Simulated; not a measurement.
## Geometry relaxation, with input and output: Cs (part 2 of 2)

Continued. System: Cs (2 atoms in the cell). Method: DFT PBEsol, scalar-relativistic, plane waves, PAW, spin-polarised; cutoff 420 eV, 1×1×13 k-mesh, Gaussian smearing of 0.05 eV, collinear spins. The structure derives from an entry of the Crystallography Open Database. It belongs to a series of runs on one base structure; here: strip chain of atoms.

Geometry of the input (Å; fractional positions):
```
13.2000  0.0000  0.0000
0.0000  9.3000  0.0000
0.0000  0.0000  4.9657
Cs 0.3403  0.5000  0.0000
Cs 0.6597  0.5000  0.5000
```

What the program printed, continued
```
SCF iter   1: F=—  HF=-11171.011463 eV  |F-HF|=—  |Δ(HF+E_count)|=         —  Δρ=9.08e-7 (↑9.08e-7 ↓8.59e-7)  dr2=4.82e-8  dr2_m=1.00e-10  M=0.104 μB ∫|m|=0.105 μB  β_m=0.30  ethr=1.91e-5  ⟨swp⟩=2.8  Hψ=1906  notcnv=0
eigensolver tolerance schedule: the retry pair's looser diagonalisation over-reported the residual by 71424.90 of it (diagonalisation noise at an unbounded share of the residual, at the tolerance the schedule requests for it); recorded, not acted on — ethr = c·dr2/N_el stays at c = 1.0e-1
preconditioner: auto → LDOS  [metal: Δε(μ)=0.042 eV  Ē_g=1.545 eV  σ=0.050 eV  W_gap=0.44  n_scr=40 (ndim 8)  ℏωp=2.1 eV  f_vac=0.438  D(μ)=4.16/eV (n_scr^D=10)]
spin=Collinear: LDOS preconditioning applied to the charge; magnetization (m = ρ↑ − ρ↓) channel mixes plain (no charge-response kernel on spin).
SCF iter   2: F=—  HF=-11171.011498 eV  |F-HF|=—  |Δ(HF+E_count)|=   3.49e-5  Δρ=3.80e-7 (↑3.78e-7 ↓3.80e-7)  dr2=4.67e-9  dr2_m=9.10e-12  M=0.104 μB ∫|m|=0.105 μB  β_m=0.27  ethr=2.68e-10  ⟨swp⟩=4.1  Hψ=453  notcnv=0
SCF iter   3: F=—  HF=-11171.011498 eV  |F-HF|=—  |Δ(HF+E_count)|=   3.35e-7  Δρ=2.83e-7 (↑2.83e-7 ↓2.83e-7)  dr2=2.37e-9  dr2_m=5.72e-12  M=0.104 μB ∫|m|=0.105 μB  β_m=0.59  ethr=2.60e-11  ⟨swp⟩=1.8  Hψ=212  notcnv=0
SCF iter   4: F=—  HF=-11171.011498 eV  |F-HF|=—  |Δ(HF+E_count)|=   5.36e-7  Δρ=9.52e-8 (↑9.52e-8 ↓9.02e-8)  dr2=3.73e-10  dr2_m=2.32e-12  M=0.104 μB ∫|m|=0.105 μB  β_m=0.78  ethr=1.32e-11  ⟨swp⟩=2.9  Hψ=311  notcnv=0
SCF iter   5: F=—  HF=-11171.011498 eV  |F-HF|=—  |Δ(HF+E_count)|=   5.02e-8  Δρ=6.23e-8 (↑6.23e-8 ↓5.86e-8)  dr2=2.66e-10  dr2_m=1.15e-12  M=0.104 μB ∫|m|=0.105 μB  β_m=0.89  ethr=2.07e-12  ⟨swp⟩=1.9  Hψ=214  notcnv=0
SCF iter   6: F=—  HF=-11171.011498 eV  |F-HF|=—  |Δ(HF+E_count)|=  8.93e-10  Δρ=4.71e-8 (↑4.71e-8 ↓4.34e-8)  dr2=1.56e-10  dr2_m=5.69e-13  M=0.104 μB ∫|m|=0.105 μB  β_m=0.94  ethr=1.48e-12  ⟨swp⟩=1.8  Hψ=220  notcnv=0
SCF iter   7: F=—  HF=-11171.011498 eV  |F-HF|=—  |Δ(HF+E_count)|=  7.46e-11  Δρ=3.51e-8 (↑3.51e-8 ↓3.26e-8)  dr2=8.52e-11  dr2_m=2.41e-13  M=0.104 μB ∫|m|=0.105 μB  β_m=0.97  ethr=1.00e-12  ⟨swp⟩=1.8  Hψ=219  notcnv=0
SCF iter   8: F=—  HF=-11171.011498 eV  |F-HF|=—  |Δ(HF+E_count)|=  5.82e-11  Δρ=1.87e-8 (↑1.87e-8 ↓1.70e-8)  dr2=2.59e-11  dr2_m=7.31e-14  M=0.104 μB ∫|m|=0.105 μB  β_m=0.99  ethr=1.00e-12  ⟨swp⟩=1.8  Hψ=212  notcnv=0
SCF iter   9: F=—  HF=-11171.011498 eV  |F-HF|=—  |Δ(HF+E_count)|=  3.64e-12  Δρ=1.92e-8 (↑1.92e-8 ↓1.77e-8)  dr2=2.61e-11  dr2_m=6.17e-14  M=0.104 μB ∫|m|=0.105 μB  β_m=0.78  ethr=1.00e-12  ⟨swp⟩=1.0  Hψ=196  notcnv=0
SCF iter  10: F=-11171.011498 eV  HF=-11171.011498 eV  |F-HF|=7.28e-12  |Δ(HF+E_count)|=  9.09e-12  Δρ=3.48e-9 (↑3.48e-9 ↓3.43e-9)  dr2=8.30e-14  dr2_m=3.13e-14  M=0.104 μB ∫|m|=0.105 μB  ethr=1.00e-12  ⟨swp⟩=5.7  Hψ=897  notcnv=0
SCF 8 converged in 10 iterations: F = -11171.011498 eV  dr2 = 8.30e-14
relax step   8: F+E_penalty+E_count = -11171.01149849 eV  Δ(F+E_penalty+E_count) = -5.924e-6 eV  max|allowed force component| = 1.890e-3 eV/Å  Δτ_max = 0.0000 Å  P = -0.075 GPa  Ω = 618.928 Å³  fix = [a, b, alpha, beta, gamma]  reactions: a -0.017, b -0.201 GPa  stress off target by 7.04e-3 GPa on what of the cell is left free  SCF on the basis re-selected at this cell (its energy is not comparable with the rows above)  (10 SCF iters)
```

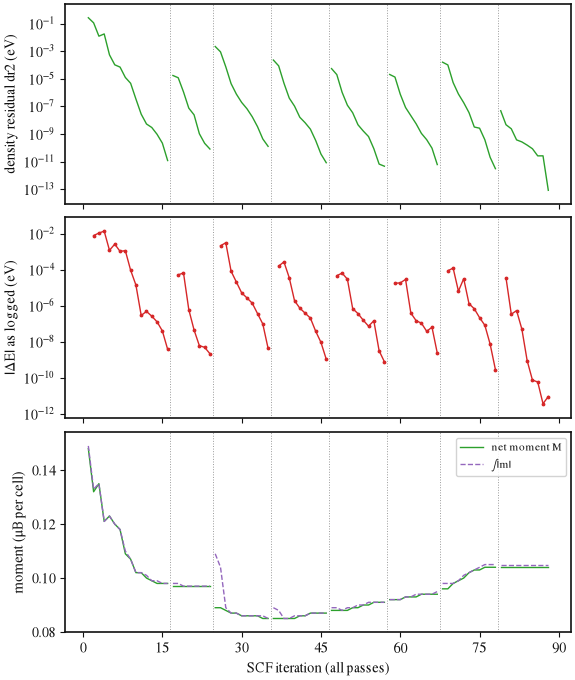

Figure 1. Convergence of the self-consistent field: density residual dr2, size of the energy change and magnetic moment against the SCF iteration. The dotted lines part the SCF passes of the relaxation: geometry steps, rejected trials and re-solves on a re-selected basis. The 8 passes take 8 to 16 iterations each, 88 in all. The net moment stays at 0.1 μB per cell.

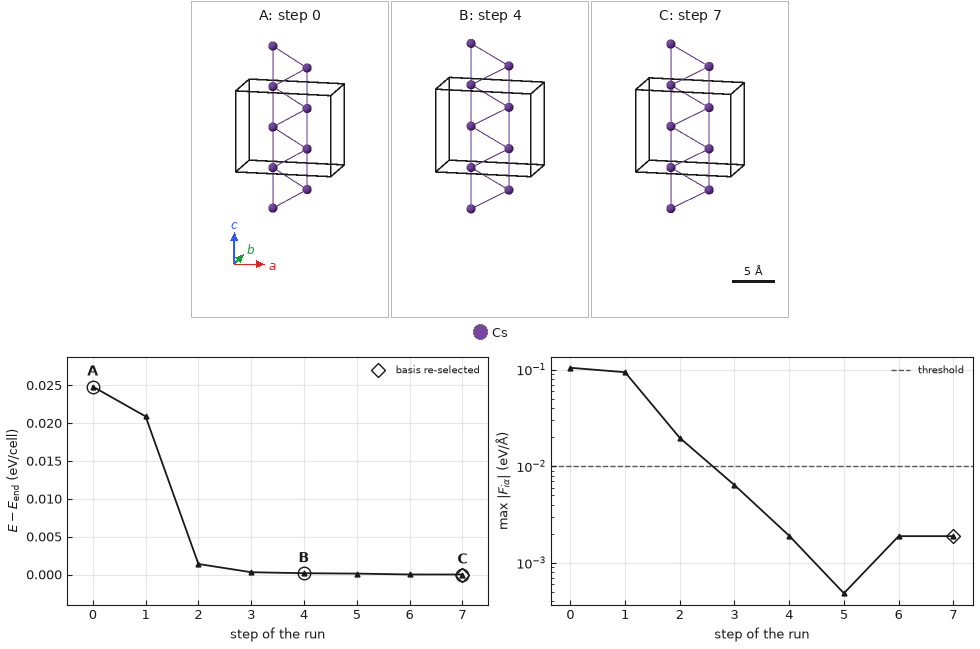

Figure 2. Frames of the relaxation (ball-and-stick view of the 2 repeat of the cell, with the vacuum cut short, with bonded neighbours outside it, seen slightly off an axis) above the curves, on which the letters mark them (the first geometry is step 0 here and step 1 in the log).

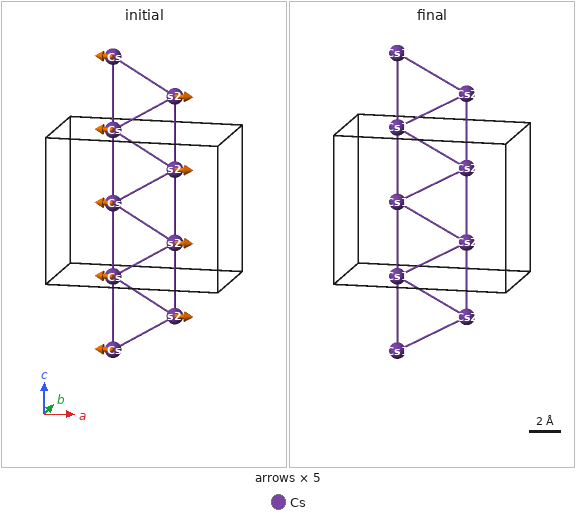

Figure 3. Before (left) and after (right) the relaxation, at one scale (ball-and-stick view of the 2 repeat of the cell, with the vacuum cut short, with bonded neighbours outside it, seen slightly off an axis). The orange arrows give the displacements (without the part carried along by the change of the cell), magnified 5 times. The energy falls by 24.8 meV per cell of the calculation in 6 geometry steps. Largest force component: 0.1 eV/Å at the start, 0.0019 eV/Å at the end. The largest moves relative to the cell, 0.25 Å, are those of Cs1 and Cs2. Along the periodic axis the drawn cell goes c 9.931 → 10.084 Å (+1.5 %). Among the contacts that change: Cs1–Cs2 4.893 → 5.353 Å, Cs1–Cs1 4.966 → 5.042 Å. Among the angles that change: Cs2–Cs1–Cs2 61.0° → 56.2°, Cs1–Cs1–Cs2 59.5° → 61.9°, Cs1–Cs1–Cs2 120.5° → 118.1°. A last SCF at the same geometry on a re-selected plane-wave basis shifts the energy by next to nothing (0.0 meV per cell of the calculation). (Atoms are counted from 1 in the order of the input.)

```
basis re-selected at this cell: Δ(F+E_penalty+E_count) = -5.924e-6 eV, ΔP = +0.000 GPa vs the last step (what re-selecting the basis moved, of the pressure what is left beyond the Pulay correction that the steps carried, after the strain that the cell walked since its last selection, with what the two solves' SCF thresholds leave and, on support functions, any second-order correction that the steps lacked; it is no measure of the basis error at this ecutwfc). This SCF's stress stands 7.04e-3 GPa from its target on what of the cell is left free (relax.cell.stress_tol is 3.00e-2 GPa) and its largest allowed force component is 1.89e-3 eV/Å (relax.f_tol is 1.00e-2 eV/Å): within both
WARN: The input density's exchange-correlation potential varies sharply where the density is thin. Do not read a vacuum level from v_tot or v_xc, or from such a field of the output density. On a cell that repeats whose density bears no net charge and no dipole along the vacuum's axis use v_es (v_loc + v_h of the components); under efield.dipole_correction with no amplitude use v_es + v_field, which holds any external_charges[].barrier, or the levels of the report's work_function block, which leave it out; under a non-zero efield.amplitude the vacuum is tilted and has no level; on a cell that repeats and bears such a dipole with no correction it is tilted too, and efield.dipole_correction with no amplitude gives each side of its ramp a level where efield: is served; in a cell that repeats whose density bears a net charge (total_charge, or a fill off its count) it is curved and has none; of a slab under crystal.periodic whose density bears no net charge use v_es, which has a level on each side, short of where the two are joined; of another it falls or rises all the way out and has none; of a slab beside external_charges read slab_vacuum_level instead, which it has where they leave it neutral. The grid or the basis barely resolves most such structure, and the values can differ between equally converged runs; as a rule a tighter scf.convergence.dr2_threshold does not remove it. Where the density itself ripples (under the LDA too) a higher basis.ecutwfc lessens it. The files hold the spikes' plane waves up to the density's cutoff. Files: v_tot and the like, and their columns of v_z.tsv (output.write_potential); v_xc and the like, and their columns of v_comp_z.tsv (output.write_potential_components); where files of the output density stand in their place, no point of their own thin density is over the threshold below, and this is of outcome.potential() and, of a run that writes arrays (npy), the arrays of these names. Measured: with its Gaussian average of σ = 0.25 Å subtracted twice, the exchange-correlation potential is over 0.1 eV at 9598 of the grid points where the equally averaged density (valence and model cores) is under 1e-3 e/Å³, and 0.743 eV at the most among them, at an averaged density of 1.1e-4 e/Å³. See output.write_potential in the manual, Limitations
SCF converged after 10 iterations
Magnetization: 0.1044 μB (9.0522 up, 8.9478 down)
Absolute magnetization: 0.1053 μB (∫|ρ↑−ρ↓|, with the PAW one-centre terms)
Spin contamination: 0.0002 ħ² per cell (⟨S²⟩ above its minimum at these occupations)
Per-site moments (μB) at R_I (Å): [(0.01809650442122722, 2.079730716766577), (0.01809650442122718, 2.079730716766577)]
Free energy (F): -11171.011498 eV
Harris-Foulkes:  -11171.011498 eV  (|F-HF|=7.28e-12)
Internal energy: -11171.006303 eV  (E = F + TS)
E sigma→0 (E₀):  -11171.008901 eV
Entropy (-TS):   -0.005195 eV (-2.598 meV/atom)
Fermi energy:    -0.376562 eV
--- Per-component energies (eV) ---
  E_band       = -238.137508
  E_kinetic    = 280.892915
  E_local      = -1346.972071  (includes V_loc(G=0)·N_el)
  E_nonlocal   = 62.644456
  E_hartree    = 528.059555
  E_xc         = -341.496009
  E_vxc        = -247.086621  (∫ρ·V_xc dr)
  E_paw        = -9967.176440  (= ΣΔE_a)
  E_vpaw       = -43.735300  (= ΣTr[D̂ρ^β])
  E_aug_tail   = -0.000003  (compensation charges beyond the density's cutoff)
  E_ewald      = -387.247026
  E_core_change = 0.288320  (= ΣΔE_core)
  E_smearing   = -0.005195  (= −TS)
  E_closure    = 0.000000  (closes the sum)
  Σ components = -11171.011498   (vs F -11171.011498, Δ=0.00e0)
--- Forces (eV/Å), atoms counted from 1 ---
  atom   1  Cs     0.00189034     0.00000000     0.00000000
  atom   2  Cs    -0.00189034     0.00000000     0.00000000
  max |Σ_I F_I| component: 4.34e-19 eV/Å
--- Stress (GPa, compression-positive) ---
       -0.017270       0.000000       0.000000
        0.000000      -0.201154       0.000000
        0.000000       0.000000      -0.007038
  P = ⅓ Tr σ = -0.0752 GPa (-0.752 kbar)
--- Band table (eV; the first three rows and the last of 14) ---
  k-point 0 ↑: bands = ["-24.6958", "-24.6933", "-11.5129", "-11.4928", "-11.4847", "-11.4499", "-11.3681", "-11.3560", "-1.4307", "-0.6212", "0.2377", "0.5932", "0.6988", "0.9838"]
  k-point 1 ↑: bands = ["-24.6955", "-24.6930", "-11.5112", "-11.4918", "-11.4839", "-11.4502", "-11.3766", "-11.3651", "-1.3792", "-0.5614", "0.2562", "0.6332", "0.7090", "1.0161"]
  k-point 2 ↑: bands = ["-24.6944", "-24.6921", "-11.5065", "-11.4889", "-11.4817", "-11.4515", "-11.3995", "-11.3899", "-1.2296", "-0.3891", "0.3073", "0.7344", "0.7491", "1.0878"]
  k-point 6 ↓: bands = ["-24.6863", "-24.6859", "-11.5113", "-11.5112", "-11.4704", "-11.4694", "-11.4584", "-11.4520", "0.0310", "0.3530", "0.7149", "0.8522", "0.8818", "0.9525"]
--- Relaxed structure (7 steps of the walk, 7 accepted, 1 SCFs on fresh bases) ---
  F+E_penalty+E_count = -11171.01149849 eV   max|allowed force component| = 1.890e-3 eV/Å   (the final SCF, on the basis selected at the relaxed cell)
  cell:  # Å, volume = 618.9279 Å³
    - [13.2, 0.0, 0.0]
    - [0.0, 9.3, 0.0]
    - [0.0, 0.0, 5.041771434585641]
  atoms:
    - { symbol: Cs, position: [0.32113758312736185, 0.5, 0.0] }
    - { symbol: Cs, position: [0.678862416872638, 0.5, 0.5] }
--- Löwdin populations: 2 sites ---
  site symbol       q [e]    m [muB]
     0     Cs      8.9607     0.0477
     1     Cs      8.9607     0.0477
  spilling = 0.004372 (of n_electrons = 18.000000)
```

Trajectory as extended XYZ (Å, eV, eV/Å), 8 frames, from step=1 to step=8
```
2
Lattice="13.2000 0.0000 0.0000 0.0000 9.3000 0.0000 0.0000 0.0000 4.9657" Properties=species:S:1:pos:R:3:forces:R:3 step=1 energy=-11170.98667 pressure_GPa=0.00
Cs    4.4919    4.6500    0.0000   -0.1045   0.0000   0.0000
Cs    8.7081    4.6500    2.4828    0.1045   0.0000   0.0000
2
Lattice="13.2000 0.0000 0.0000 0.0000 9.3000 0.0000 0.0000 0.0000 4.9737" Properties=species:S:1:pos:R:3:forces:R:3 step=2 energy=-11170.99062 pressure_GPa=-0.01
Cs    4.4751    4.6500    0.0000   -0.0940   0.0000   0.0000
Cs    8.7249    4.6500    2.4868    0.0940   0.0000   0.0000
2
Lattice="13.2000 0.0000 0.0000 0.0000 9.3000 0.0000 0.0000 0.0000 5.0502" Properties=species:S:1:pos:R:3:forces:R:3 step=3 energy=-11171.01011 pressure_GPa=-0.06
Cs    4.3231    4.6500    0.0000   -0.0197   0.0000   0.0000
Cs    8.8770    4.6500    2.5251    0.0197   0.0000   0.0000
2
Lattice="13.2000 0.0000 0.0000 0.0000 9.3000 0.0000 0.0000 0.0000 5.0673" Properties=species:S:1:pos:R:3:forces:R:3 step=4 energy=-11171.01120 pressure_GPa=-0.07
Cs    4.2838    4.6500    0.0000   -0.0064   0.0000   0.0000
Cs    8.9162    4.6500    2.5337    0.0064   0.0000   0.0000
2
Lattice="13.2000 0.0000 0.0000 0.0000 9.3000 0.0000 0.0000 0.0000 5.0693" Properties=species:S:1:pos:R:3:forces:R:3 step=5 energy=-11171.01133 pressure_GPa=-0.07
Cs    4.2671    4.6500    0.0000   -0.0019   0.0000   0.0000
Cs    8.9329    4.6500    2.5347    0.0019   0.0000   0.0000
2
Lattice="13.2000 0.0000 0.0000 0.0000 9.3000 0.0000 0.0000 0.0000 5.0645" Properties=species:S:1:pos:R:3:forces:R:3 step=6 energy=-11171.01138 pressure_GPa=-0.08
Cs    4.2590    4.6500    0.0000   -0.0005   0.0000   0.0000
Cs    8.9410    4.6500    2.5322    0.0005   0.0000   0.0000
2
Lattice="13.2000 0.0000 0.0000 0.0000 9.3000 0.0000 0.0000 0.0000 5.0418" Properties=species:S:1:pos:R:3:forces:R:3 step=7 energy=-11171.01149 pressure_GPa=-0.08
Cs    4.2390    4.6500    0.0000    0.0019   0.0000   0.0000
Cs    8.9610    4.6500    2.5209   -0.0019   0.0000   0.0000
2
Lattice="13.2000 0.0000 0.0000 0.0000 9.3000 0.0000 0.0000 0.0000 5.0418" Properties=species:S:1:pos:R:3:forces:R:3 step=8 energy=-11171.01150 pressure_GPa=-0.08
Cs    4.2390    4.6500    0.0000    0.0019   0.0000   0.0000
Cs    8.9610    4.6500    2.5209   -0.0019   0.0000   0.0000
```

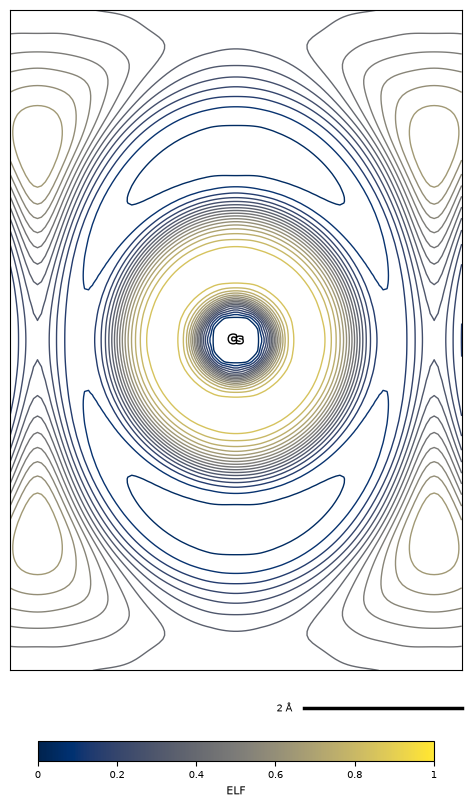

Figure 4. Electron localisation function on the (100) plane of the calculation cell, a cut from vacuum to vacuum. The section cuts through Cs sites. The strong features right at Cs lie inside the PAW spheres (semicore, d or f shells) and say nothing about bonding. The plotted fields are those of the smooth pseudo-waves, so they aren't physical inside the PAW spheres.

Summary

- outcome: converged
- electrons treated: 18
- free energy: −11171.0115 eV
- Fermi energy: −0.377 eV
- gap on the k-point mesh: none (metallic)
- net moment of the cell: 0.10 μB
- integrated absolute moment: 0.11 μB
- final volume: 618.93 Å³
- largest force (length of the vector) at the end: 0.002 eV/Å
- wall time: 59 s (CPU time 1.9 min)
- peak memory: 0.84 GiB

Notes

Warnings of the run: starting moments were lost or changed; the exchange-correlation potential is rough where the density is thin.

Hardware: 2 threads of AMD EPYC 7R13 (Zen 3). The host was shared with other jobs. The program was a development build.
